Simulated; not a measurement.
# What a change does: single-point calculation on Ni$_{3}$Si

System: Ni$_{3}$Si (interface cell, 16 atoms in the cell).
Method of run A: DFT PBEsol, scalar-relativistic, plane waves, PAW, no spin polarisation.

The structure derives from an entry of the Crystallography Open Database. Text and figures count atoms from 1; the logs count them from 0 in places.

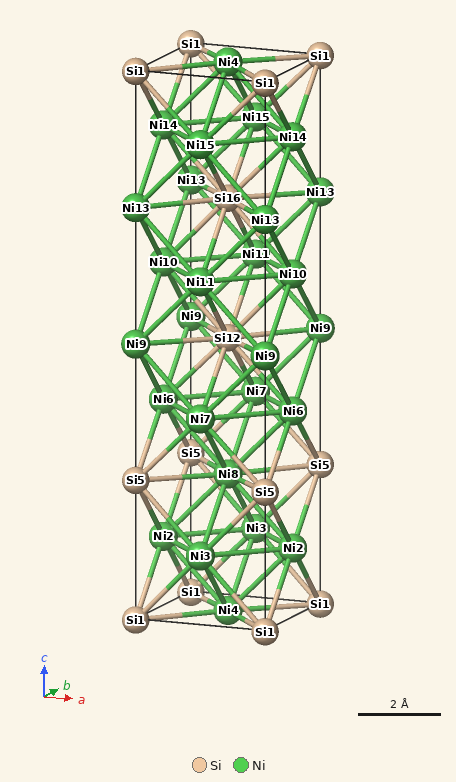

Figure 1. The input geometry (ball-and-stick view of the cell of the calculation, seen slightly off an axis; atoms are numbered from 1 in the order of the input). An atom can appear more than once, as a periodic image.

## Input, run A
```yaml
crystal:
  lattice:
    - [3.4612022787, 0.0, 0.0]
    - [0.0, 3.4612022787, 0.0]
    - [0.0, 0.0, 13.8187064433]
  atoms:
    - { symbol: Si, position: [0.0, 0.0, -0.0022187604] }
    - { symbol: Ni, position: [0.0, 0.5, 0.125] }
    - { symbol: Ni, position: [0.5, 0.0, 0.125] }
    - { symbol: Ni, position: [0.5, 0.5, 0.0006594206] }
    - { symbol: Si, position: [0.0, 0.0, 0.2522187604] }
    - { symbol: Ni, position: [0.0, 0.5, 0.375] }
    - { symbol: Ni, position: [0.5, 0.0, 0.375] }
    - { symbol: Ni, position: [0.5, 0.5, 0.2493405794] }
    - { symbol: Ni, position: [0.0, 0.0, 0.5006594206] }
    - { symbol: Ni, position: [0.0, 0.5, 0.625] }
    - { symbol: Ni, position: [0.5, 0.0, 0.625] }
    - { symbol: Si, position: [0.5, 0.5, 0.4977812396] }
    - { symbol: Ni, position: [0.0, 0.0, 0.7493405794] }
    - { symbol: Ni, position: [0.0, 0.5, 0.875] }
    - { symbol: Ni, position: [0.5, 0.0, 0.875] }
    - { symbol: Si, position: [0.5, 0.5, 0.7522187604] }
basis:
  ecutwfc: 420
kpoints:
  mp_grid: { grid: [16, 16, 6] }
hamiltonian:
  xc: pbesol
scf:
  occupations: { method: gaussian, width: 0.1 }
output:
  forces: true
  stress: true
  eigenvalues: true
  write_density: true
  write_potential: true
  elf: true
  volumetric_format: npy
```

Launched with:
```bash
dft run input.yaml --threads 4 --pin off --max-ram 11264MiB --backend cpu --events-out ev --progress --plain --runs-dir out
```

Hardware: 4 threads of Intel Xeon @ 2.50GHz (Skylake/Cascade Lake), 189 GiB of memory available, shared host.

## Output, shortened to warnings, some set-up lines, iterations and results (run A)
```
Basis set: ecut = 420 eV, 3219 PW (Γ), exchange–correlation on 48×48×192 points (8 copies of the dense FFT grid, shifted against one another)
Symmetry: 32 space group operations
k-points: 180 of 1536
Initial density: superposition of atomic densities (neutral atoms: chi_scale 0, normalization atom), corrected by the library's trained network
[...]
SCF iter   1: F=—  HF=-72153.381028 eV  |F-HF|=—  |Δ(HF+E_count)|=         —  Δρ=2.04e-2  dr2=3.45e-1  ethr=1.77e-3  ⟨swp⟩=5.0  Hψ=85882  notcnv=0  defer=332
SCF iter   2: F=—  HF=-72153.315837 eV  |F-HF|=—  |Δ(HF+E_count)|=   6.52e-2  Δρ=5.70e-3  dr2=3.38e-2  ethr=1.49e-4  ⟨swp⟩=2.1  Hψ=50584  notcnv=0  defer=2726
SCF iter   3: F=—  HF=-72153.309480 eV  |F-HF|=—  |Δ(HF+E_count)|=   6.36e-3  Δρ=1.73e-3  dr2=6.27e-3  ethr=1.46e-5  ⟨swp⟩=1.9  Hψ=27872  notcnv=0  defer=2726
SCF iter   4: F=—  HF=-72153.308011 eV  |F-HF|=—  |Δ(HF+E_count)|=   1.47e-3  Δρ=5.01e-4  dr2=6.93e-4  ethr=2.70e-6  ⟨swp⟩=2.0  Hψ=33154  notcnv=0  defer=2726
SCF iter   5: F=—  HF=-72153.307909 eV  |F-HF|=—  |Δ(HF+E_count)|=   1.03e-4  Δρ=1.48e-4  dr2=6.38e-5  ethr=2.99e-7  ⟨swp⟩=2.0  Hψ=31359  notcnv=0  defer=2726
SCF iter   6: F=—  HF=-72153.307850 eV  |F-HF|=—  |Δ(HF+E_count)|=   5.87e-5  Δρ=4.93e-5  dr2=3.82e-6  ethr=2.75e-8  ⟨swp⟩=2.0  Hψ=38040  notcnv=0  defer=2726
SCF iter   7: F=—  HF=-72153.307851 eV  |F-HF|=—  |Δ(HF+E_count)|=   1.14e-6  Δρ=2.61e-5  dr2=1.32e-6  ethr=1.65e-9  ⟨swp⟩=2.1  Hψ=39723  notcnv=0  defer=2726
SCF iter   8: F=—  HF=-72153.307851 eV  |F-HF|=—  |Δ(HF+E_count)|=   9.05e-8  Δρ=8.15e-6  dr2=1.16e-7  ethr=5.70e-10  ⟨swp⟩=1.5  Hψ=23343  notcnv=0  defer=2726
SCF iter   9: F=-72153.307851 eV  HF=-72153.307851 eV  |F-HF|=2.79e-8  |Δ(HF+E_count)|=   1.74e-8  Δρ=2.83e-6  dr2=2.80e-8  ethr=4.31e-11  ⟨swp⟩=12.1  Hψ=174069  notcnv=0
SCF 1 converged in 9 iterations: F = -72153.307851 eV  dr2 = 2.80e-8
SCF converged after 9 iterations
Free energy (F): -72153.307851 eV
Harris-Foulkes:  -72153.307851 eV  (|F-HF|=2.79e-8)
Internal energy: -72153.222573 eV  (E = F + TS)
E sigma→0 (E₀):  -72153.265212 eV
Entropy (-TS):   -0.085278 eV (-5.330 meV/atom)
Fermi energy:    18.278069 eV
--- Per-component energies (eV) ---
  E_band       = -3206.308494
  E_kinetic    = 3603.731659
  E_local      = -45721.091043  (includes V_loc(G=0)·N_el)
  E_nonlocal   = 7740.526570
  E_hartree    = 19501.681676
  E_xc         = -1253.380927
  E_vxc        = -1527.257748  (∫ρ·V_xc dr)
  E_paw        = -21142.142042  (= ΣΔE_a)
  E_vpaw       = -6305.590663  (= ΣTr[D̂ρ^β])
  E_aug_tail   = 0.005622  (compensation charges beyond the density's cutoff)
  E_ewald      = -34885.047797
  E_core_change = 2.493709  (= ΣΔE_core)
  E_smearing   = -0.085278  (= −TS)
  E_closure    = -0.000000  (closes the sum)
  Σ components = -72153.307851   (vs F -72153.307851, Δ=0.00e0)
--- Forces (eV/Å), atoms counted from 1 ---
  atom   1  Si     0.00000000     0.00000000     0.00065143
  atom   2  Ni     0.00000000    -0.00000000     0.00000000
  atom   3  Ni     0.00000000     0.00000000     0.00000000
  atom   4  Ni     0.00000000    -0.00000000     0.00742858
  atom   5  Si    -0.00000000     0.00000000    -0.00065143
  atom   6  Ni    -0.00000000    -0.00000000    -0.00000000
  atom   7  Ni    -0.00000000     0.00000000     0.00000000
  atom   8  Ni    -0.00000000    -0.00000000    -0.00742858
  atom   9  Ni     0.00000000    -0.00000000     0.00742858
  atom  10  Ni     0.00000000    -0.00000000     0.00000000
  atom  11  Ni     0.00000000    -0.00000000     0.00000000
  atom  12  Si     0.00000000     0.00000000     0.00065143
  atom  13  Ni    -0.00000000    -0.00000000    -0.00742858
  atom  14  Ni    -0.00000000     0.00000000     0.00000000
  atom  15  Ni    -0.00000000    -0.00000000    -0.00000000
  atom  16  Si    -0.00000000     0.00000000    -0.00065143
  max |Σ_I F_I| component: 1.30e-18 eV/Å
--- Stress (GPa, compression-positive) ---
        2.019163       0.000000       0.000000
        0.000000       2.019163      -0.000000
        0.000000      -0.000000      -0.046950
  P = ⅓ Tr σ = 1.3305 GPa (13.305 kbar)
```

The input of run B differs as follows (lines with − go, lines with + come):
```diff
-  ecutwfc: 420
+  ecutwfc: "250 eV"
-  mp_grid: { grid: [16, 16, 6] }
+  mp_grid: { grid: [11, 11, 4] }
-  write_density: true
-  write_potential: true
-  elf: true
-  volumetric_format: npy
```

Predict how the results change.

The free energy of run B is 1929.6 meV per atom higher, the joint effect of these numerical settings. The number of SCF iterations is the same. The irreducible k-points go from 180 to 63. The plane waves at Γ go from 3219 to 1471. On the same kind of shared host run B took about 0.15 times as long.

## Output, shortened to warnings, some set-up lines, iterations and results (run B)
```
Warning: basis.ecutwfc = 250 eV is below the records' recommended 420 eV, and the density's cutoff is lower with it unless basis.ecutrho_ratio is high enough to keep the records' density cutoff: compare with a run at a higher cutoff
Basis set: ecut = 250 eV, 1471 PW (Γ), exchange–correlation on 36×36×144 points (8 copies of the dense FFT grid, shifted against one another)
Symmetry: 32 space group operations
k-points: 63 of 484
Initial density: superposition of atomic densities (neutral atoms: chi_scale 0, normalization atom), corrected by the library's trained network
[...]
SCF iter   1: F=—  HF=-72125.339403 eV  |F-HF|=—  |Δ(HF+E_count)|=         —  Δρ=6.37e-2  dr2=2.35e0  ethr=1.77e-3  ⟨swp⟩=5.0  Hψ=28521  notcnv=0  defer=155
SCF iter   2: F=—  HF=-72122.937752 eV  |F-HF|=—  |Δ(HF+E_count)|=    2.40e0  Δρ=2.35e-2  dr2=7.73e-1  ethr=1.01e-3  ⟨swp⟩=2.1  Hψ=17172  notcnv=0  defer=963
SCF iter   3: F=—  HF=-72122.557766 eV  |F-HF|=—  |Δ(HF+E_count)|=   3.80e-1  Δρ=1.98e-2  dr2=5.45e-1  ethr=3.33e-4  ⟨swp⟩=3.0  Hψ=14844  notcnv=0  defer=963
SCF iter   4: F=—  HF=-72122.432367 eV  |F-HF|=—  |Δ(HF+E_count)|=   1.25e-1  Δρ=1.74e-3  dr2=1.88e-3  ethr=2.35e-4  ⟨swp⟩=2.0  Hψ=9621  notcnv=0  defer=963
SCF iter   5: F=—  HF=-72122.433863 eV  |F-HF|=—  |Δ(HF+E_count)|=   1.50e-3  Δρ=3.73e-4  dr2=2.83e-4  ethr=8.11e-7  ⟨swp⟩=2.0  Hψ=14148  notcnv=0  defer=960
SCF iter   6: F=—  HF=-72122.433816 eV  |F-HF|=—  |Δ(HF+E_count)|=   4.65e-5  Δρ=1.17e-4  dr2=3.30e-5  ethr=1.22e-7  ⟨swp⟩=2.1  Hψ=9516  notcnv=0  defer=960
SCF iter   7: F=—  HF=-72122.434454 eV  |F-HF|=—  |Δ(HF+E_count)|=   6.38e-4  Δρ=3.38e-5  dr2=1.95e-6  ethr=1.42e-8  ⟨swp⟩=2.0  Hψ=11542  notcnv=0  defer=960
SCF iter   8: F=—  HF=-72122.434454 eV  |F-HF|=—  |Δ(HF+E_count)|=   2.20e-7  Δρ=1.27e-5  dr2=3.87e-7  ethr=8.38e-10  ⟨swp⟩=2.3  Hψ=11898  notcnv=0  defer=960
SCF iter   9: F=-72122.434453 eV  HF=-72122.434453 eV  |F-HF|=1.31e-8  |Δ(HF+E_count)|=   3.94e-8  Δρ=2.05e-6  dr2=1.47e-8  ethr=4.31e-11  ⟨swp⟩=8.7  Hψ=33988  notcnv=0
SCF 1 converged in 9 iterations: F = -72122.434453 eV  dr2 = 1.47e-8
SCF converged after 9 iterations
Free energy (F): -72122.434453 eV
Harris-Foulkes:  -72122.434453 eV  (|F-HF|=1.31e-8)
Internal energy: -72122.357234 eV  (E = F + TS)
E sigma→0 (E₀):  -72122.395844 eV
Entropy (-TS):   -0.077220 eV (-4.826 meV/atom)
Fermi energy:    17.987225 eV
--- Per-component energies (eV) ---
  E_band       = -3275.064746
  E_kinetic    = 3706.431559
  E_local      = -46024.049411  (includes V_loc(G=0)·N_el)
  E_nonlocal   = 8041.471769
  E_hartree    = 19739.550850
  E_xc         = -1254.740058
  E_vxc        = -1528.789182  (∫ρ·V_xc dr)
  E_paw        = -21448.371046  (= ΣΔE_a)
  E_vpaw       = -6949.147056  (= ΣTr[D̂ρ^β])
  E_aug_tail   = -0.096810  (compensation charges beyond the density's cutoff)
  E_ewald      = -34885.047797
  E_core_change = 2.493709  (= ΣΔE_core)
  E_smearing   = -0.077220  (= −TS)
  E_closure    = -0.000000  (closes the sum)
  Σ components = -72122.434453   (vs F -72122.434453, Δ=0.00e0)
--- Forces (eV/Å), atoms counted from 1 ---
  atom   1  Si     0.00000000     0.00000000     0.01455257
  atom   2  Ni     0.00000000    -0.00000000     0.00000000
  atom   3  Ni     0.00000000    -0.00000000     0.00000000
  atom   4  Ni     0.00000000    -0.00000000     0.01092159
  atom   5  Si     0.00000000     0.00000000    -0.01455257
  atom   6  Ni    -0.00000000    -0.00000000     0.00000000
  atom   7  Ni    -0.00000000     0.00000000    -0.00000000
  atom   8  Ni    -0.00000000     0.00000000    -0.01092159
  atom   9  Ni     0.00000000    -0.00000000     0.01092159
  atom  10  Ni     0.00000000    -0.00000000     0.00000000
  atom  11  Ni     0.00000000    -0.00000000    -0.00000000
  atom  12  Si     0.00000000     0.00000000     0.01455257
  atom  13  Ni    -0.00000000     0.00000000    -0.01092159
  atom  14  Ni    -0.00000000     0.00000000    -0.00000000
  atom  15  Ni    -0.00000000    -0.00000000     0.00000000
  atom  16  Si     0.00000000     0.00000000    -0.01455257
  max |Σ_I F_I| component: 5.20e-18 eV/Å
--- Stress (GPa, compression-positive) ---
        3.563292       0.000000      -0.000000
        0.000000       3.563292      -0.000000
       -0.000000      -0.000000      -0.073918
  P = ⅓ Tr σ = 2.3509 GPa (23.509 kbar)
```

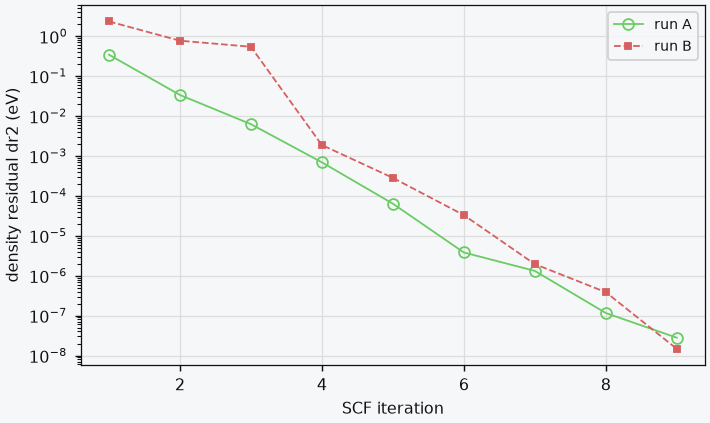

Figure 2. Convergence of the two runs: density residual dr2 against the SCF iteration. Run A takes 9 iterations in all, and run B takes 9.

## The two runs side by side

| quantity | run A | run B |
| --- | --- | --- |
| outcome | converged | converged |
| free energy per atom (eV) | −4509.5817 | −4507.6522 |
| energy per atom, smearing taken to zero (eV) | −4509.5791 | −4507.6497 |
| gap on the mesh (eV) | 0.00 | 0.00 |
| largest force (eV/Å) | 0.007 | 0.015 |
| SCF iterations | 9 | 9 |
| irreducible k-points | 180 | 63 |
| plane waves at Γ | 3219 | 1471 |
| wall time (shared host) | 2.7 min | 24 s |

For both runs: The run has no spin polarisation, so a magnetic state may lie lower. For run B: These settings are looser than, or depart from, a standard set-up, so the numbers are not reference values for this system. Warnings: the cutoff is below the recommended one.
